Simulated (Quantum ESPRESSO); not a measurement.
Run report: CoO, relaxation of cell and atoms (part 2 of 2)

The same run, continued: CoO (I4/mmm, 2 atoms in the cell); Kohn-Sham DFT of a periodic cell, PBEsol, GBRV 1.5 PBEsol, spin-polarised (Quantum ESPRESSO 7.5); cutoff 870.76 eV, 8×8×8 k-mesh, fermi-dirac of 0.05 eV, collinear spins. The structure derives from an entry of the Crystallography Open Database.

### Output, continued
```
     total energy              =    -330.43065350 Ry
     estimated scf accuracy    <       0.00069900 Ry

     total magnetization       =     2.97 Bohr mag/cell
     absolute magnetization    =     2.99 Bohr mag/cell

     iteration # 10     ecut=    64.00 Ry     beta= 0.30
     Davidson diagonalization with overlap
     ethr =  1.84E-06,  avg # of iterations =  2.0

     total energy              =    -330.43092425 Ry
     estimated scf accuracy    <       0.00014750 Ry

     total magnetization       =     2.99 Bohr mag/cell
     absolute magnetization    =     3.02 Bohr mag/cell

[... 77 further cycles ...]
     iteration #  8     ecut=    64.00 Ry     beta= 0.30
     Davidson diagonalization with overlap
     ethr =  7.01E-06,  avg # of iterations =  1.0

     total energy              =    -330.42240639 Ry
     estimated scf accuracy    <       0.00009114 Ry

     total magnetization       =     1.99 Bohr mag/cell
     absolute magnetization    =     2.00 Bohr mag/cell

     iteration #  9     ecut=    64.00 Ry     beta= 0.30
     Davidson diagonalization with overlap
     ethr =  3.96E-07,  avg # of iterations =  1.1

     total energy              =    -330.42241042 Ry
     estimated scf accuracy    <       0.00003317 Ry

     total magnetization       =     1.99 Bohr mag/cell
     absolute magnetization    =     2.01 Bohr mag/cell

     iteration # 10     ecut=    64.00 Ry     beta= 0.30
     Davidson diagonalization with overlap
     ethr =  1.44E-07,  avg # of iterations =  1.1

     total energy              =    -330.42241505 Ry
     estimated scf accuracy    <       0.00000500 Ry

     total magnetization       =     2.00 Bohr mag/cell
     absolute magnetization    =     2.02 Bohr mag/cell

     iteration # 11     ecut=    64.00 Ry     beta= 0.30
     Davidson diagonalization with overlap
     ethr =  2.17E-08,  avg # of iterations =  1.0

     total energy              =    -330.42241367 Ry
     estimated scf accuracy    <       0.00000202 Ry

     total magnetization       =     2.00 Bohr mag/cell
     absolute magnetization    =     2.02 Bohr mag/cell

     iteration # 12     ecut=    64.00 Ry     beta= 0.30
     Davidson diagonalization with overlap
     ethr =  8.77E-09,  avg # of iterations =  2.1

     total energy              =    -330.42241597 Ry
     estimated scf accuracy    <       0.00000351 Ry

     total magnetization       =     2.01 Bohr mag/cell
     absolute magnetization    =     2.02 Bohr mag/cell

     iteration # 13     ecut=    64.00 Ry     beta= 0.30
     Davidson diagonalization with overlap
     ethr =  8.77E-09,  avg # of iterations =  1.5

     total energy              =    -330.42241660 Ry
     estimated scf accuracy    <       0.00000002 Ry

     total magnetization       =     2.01 Bohr mag/cell
     absolute magnetization    =     2.02 Bohr mag/cell

     iteration # 14     ecut=    64.00 Ry     beta= 0.30
     Davidson diagonalization with overlap
     ethr =  7.31E-11,  avg # of iterations =  1.9

     total energy              =    -330.42241660 Ry
     estimated scf accuracy    <       0.00000005 Ry

     total magnetization       =     2.01 Bohr mag/cell
     absolute magnetization    =     2.02 Bohr mag/cell

     iteration # 15     ecut=    64.00 Ry     beta= 0.30
     Davidson diagonalization with overlap
     ethr =  7.31E-11,  avg # of iterations =  1.9

     total energy              =    -330.42241661 Ry
     estimated scf accuracy    <          6.8E-11 Ry

     total magnetization       =     2.01 Bohr mag/cell
     absolute magnetization    =     2.02 Bohr mag/cell

     iteration # 16     ecut=    64.00 Ry     beta= 0.30
     Davidson diagonalization with overlap
     ethr =  2.96E-13,  avg # of iterations =  2.0

     total energy              =    -330.42241661 Ry
     estimated scf accuracy    <          9.4E-11 Ry

     total magnetization       =     2.01 Bohr mag/cell
     absolute magnetization    =     2.02 Bohr mag/cell

     iteration # 17     ecut=    64.00 Ry     beta= 0.30
     Davidson diagonalization with overlap
     ethr =  2.96E-13,  avg # of iterations =  1.9

     Magnetic moment per site  (integrated on atomic sphere of radius R)
     atom   1 (R=0.276)  charge= 14.4408  magn=  1.7532
     atom   2 (R=0.276)  charge=  5.5542  magn=  0.1581

     End of self-consistent calculation

     Number of k-points >= 100: set verbosity='high' to print the bands.

     the Fermi energy is    17.4513 ev

!    total energy              =    -330.42241661 Ry
     estimated scf accuracy    <          1.9E-12 Ry
     smearing contrib. (-TS)   =      -0.00219879 Ry
     internal energy E=F+TS    =    -330.42021782 Ry

     The total energy is F=E-TS. E is the sum of the following terms:
     one-electron contribution =    -162.59297866 Ry
     hartree contribution      =      97.39887627 Ry
     xc contribution           =     -39.72212849 Ry
     ewald contribution        =    -225.50398694 Ry

     total magnetization       =     2.01 Bohr mag/cell
     absolute magnetization    =     2.02 Bohr mag/cell

     convergence has been achieved in  17 iterations

     Forces acting on atoms (cartesian axes, Ry/au):

     atom    1 type  1   force =     0.00000000    0.00000000    0.00000000
     atom    2 type  2   force =    -0.00000000   -0.00000000   -0.00000000

     Total force =     0.000000     Total SCF correction =     0.000000

     Computing stress (Cartesian axis) and pressure

          total   stress  (Ry/bohr**3)                   (kbar)     P=      202.27
   0.00137475   0.00000000   0.00000000          202.23        0.00        0.00
  -0.00000000   0.00137475   0.00000000           -0.00      202.23        0.00
   0.00000000   0.00000000   0.00137557            0.00        0.00      202.35

=------------------------------------------------------------------------------=
   JOB DONE.
=------------------------------------------------------------------------------=
```

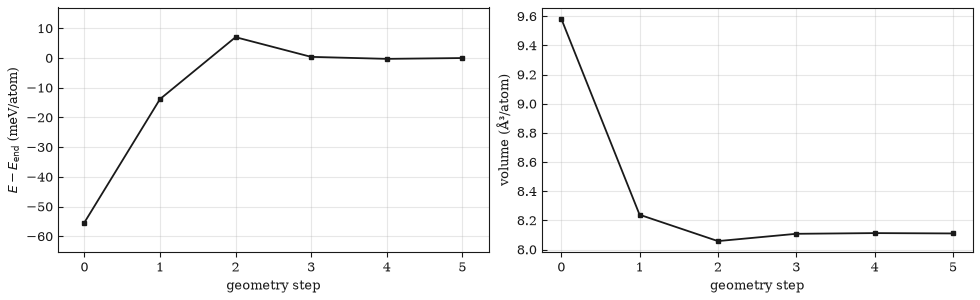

*Progress of the relaxation, step by step (steps are counted from 0).*

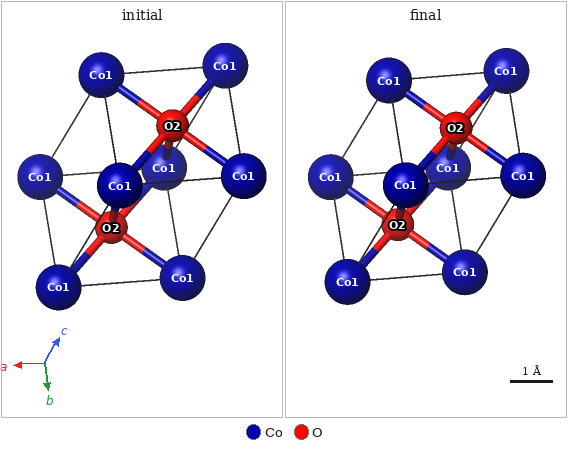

*Before (left) and after (right) the relaxation, at one scale (ball-and-stick view of the cell of the calculation, seen at an oblique angle).*

The atoms keep their places relative to the cell (all moves are under 0.005 Å). Cell: a = b = c 2.998 → 2.841 Å (−5.2 %), α 119.6° → 120.0°, β 119.6° → 120.0°, γ 90.7° → 90.0°. Volume −15.4 %. Among the contacts that change: Co1–O2 2.133 → 2.009 Å. The space group (tolerance 0.01 Å) goes from I4/mmm (No. 139) to Fm-3m (No. 225). Over 5 geometry steps the energy rises by 55.4 meV per atom. All forces vanish by symmetry, so only the cell relaxes. (Atoms are counted from 1 in the order of the input.)

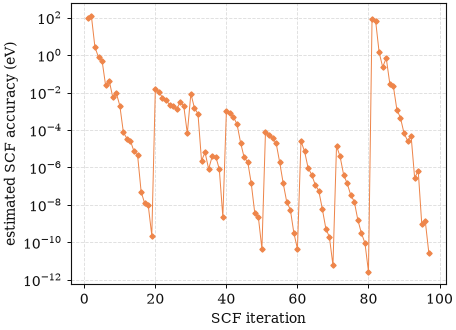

*Convergence of the self-consistent field: estimated SCF accuracy against the iteration.*

The field takes 97 iterations in all.

This output came from the following input.

### Input
```
&CONTROL
  calculation = 'vc-relax'
  prefix = 'pwscf'
  outdir = './tmp'
  pseudo_dir = './pseudo'
  tprnfor = .true.
  tstress = .true.
  disk_io = 'low'
  nstep = 40
  forc_conv_thr = 0.0004
  etot_conv_thr = 1d-05
/
&SYSTEM
  ibrav = 0
  A = 2.99810276
  nat = 2
  ntyp = 2
  ecutwfc = 64
  ecutrho = 515
  nbnd = 21
  occupations = 'smearing'
  smearing = 'fd'
  degauss = 0.00367493
  nspin = 2
  starting_magnetization(1) = 0.1176
  starting_magnetization(2) = 0
/
&ELECTRONS
  conv_thr = 4d-10
  electron_maxstep = 120
  mixing_beta = 0.3
/
&IONS
  ion_dynamics = 'bfgs'
/
&CELL
  cell_dynamics = 'bfgs'
  press = 200
  press_conv_thr = 0.3
/
ATOMIC_SPECIES
Co    58.9332 co_pbesol_v1.2.uspp.F.UPF
O     15.9990 o_pbesol_v1.2.uspp.F.UPF
CELL_PARAMETERS alat
  -0.5029847609    0.5029847609    0.7028603442
   0.5029847609   -0.5029847609    0.7028603442
   0.5029847609    0.5029847609   -0.7028603442
ATOMIC_POSITIONS alat
Co     0.0000000000    0.0000000000    0.0000000000
O      0.0000000000    0.0000000000    0.7028603442
K_POINTS automatic
8 8 8 0 0 0
```

Launch command:
```bash
OMP_NUM_THREADS=1 mpirun -n 2 pw.x -nk 2 -in pw.in > pw.out
```

### Results in brief

- outcome: converged
- space group (tolerance 0.01 Å): I4/mmm (139) → Fm-3m (225)
- electrons treated: 23
- free energy: −4495.6260 eV
- Fermi energy: 17.451 eV
- gap on the k-point mesh: none (metallic)
- net moment of the cell: 2.01 μB
- integrated absolute moment: 2.02 μB
- pressure: 20.23 GPa
- final volume: 16.22 Å³
- largest force (length of the vector) at the end: under 0.001 eV/Å
- final cell: a = 2.841 Å, b = 2.841 Å, c = 2.841 Å, α = 120.00°, β = 120.00°, γ = 90.00°
- hardware: 2 threads of AMD EPYC (Zen 5), 32 GiB of memory available, shared host
- wall time: 1.7 min (CPU time 3.4 min)
- peak memory: 0.3 GiB

### Remarks

Points of doubt noted for this run: coarse mesh. The cell is under a pressure of 20 GPa at this level, so it is not at its volume of zero pressure.
